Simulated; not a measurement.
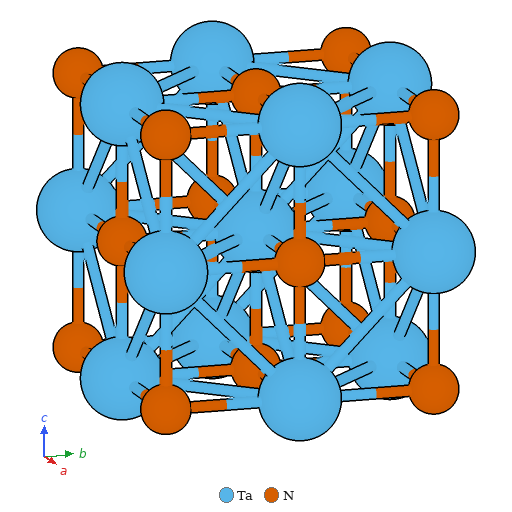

System: TaN, space group Fm-3m (No. 225). The picture shows the conventional cell.

The given structure:
```cif
data_structure
_symmetry_space_group_name_H-M 'P 1'
_symmetry_Int_Tables_number 1
_cell_length_a 3.1088
_cell_length_b 3.1088
_cell_length_c 3.1088
_cell_angle_alpha 60.000
_cell_angle_beta 60.000
_cell_angle_gamma 60.000
_cell_volume 21.25
loop_
_atom_site_label
_atom_site_type_symbol
_atom_site_fract_x
_atom_site_fract_y
_atom_site_fract_z
_atom_site_occupancy
Ta1 Ta 0.50000 0.50000 0.50000 1
N1 N 0.00000 0.00000 0.00000 1
```

Computed with an electronic-structure code: third-order Birch-Murnaghan fit to density functional energies at scaled volumes of the given relaxed cell, shape and atoms relaxed at each volume (as far as symmetry leaves them free); energies count from the fitted minimum; plane waves with PAW datasets, Γ-centred k mesh. Level: r2SCAN, no spin polarisation.

- wave cutoff: 500 eV
- k mesh: 16×16×16
- occupations: Gaussian
- smearing width: 0.1 eV

What does the calculation give for the energy above the minimum and pressure against volume? The volume takes the values 9.985, 10.304, 10.623, 10.942, 11.260 Å³/atom.

A third-order Birch–Murnaghan fit gives V0 = 10.62 Å³/atom, B0 = 351 GPa and B′ = 4.4. The energy above the minimum is 46.8 meV/atom at volume 9.985 Å³/atom and 37.8 meV/atom at 11.260 Å³/atom; the lowest computed point is at volume 10.623 Å³/atom (0.0 meV/atom). The pressure falls from 24.90 GPa at volume 9.985 Å³/atom to −18.01 GPa at 11.260 Å³/atom, and changes sign near 10.62 Å³/atom. The solid is metallic at every point.

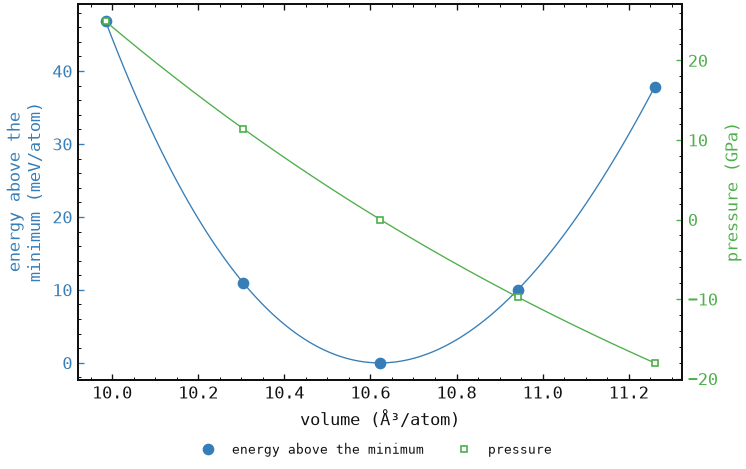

Wall-clock times with 2 atoms in the input, where recorded: r2SCAN single point (4 runs), 7.4 to 9.3 s each; r2SCAN cell relaxation, 24 s. They ran on one thread of Arm Neoverse V1. Launch command: `dft run input.yaml --threads 1 --pin off --max-ram 2560MiB --backend cpu --events-out ev --progress --plain --runs-dir out`. This isn't a like-for-like benchmark. The hosts were shared, so the times are rough. The program was a development build.
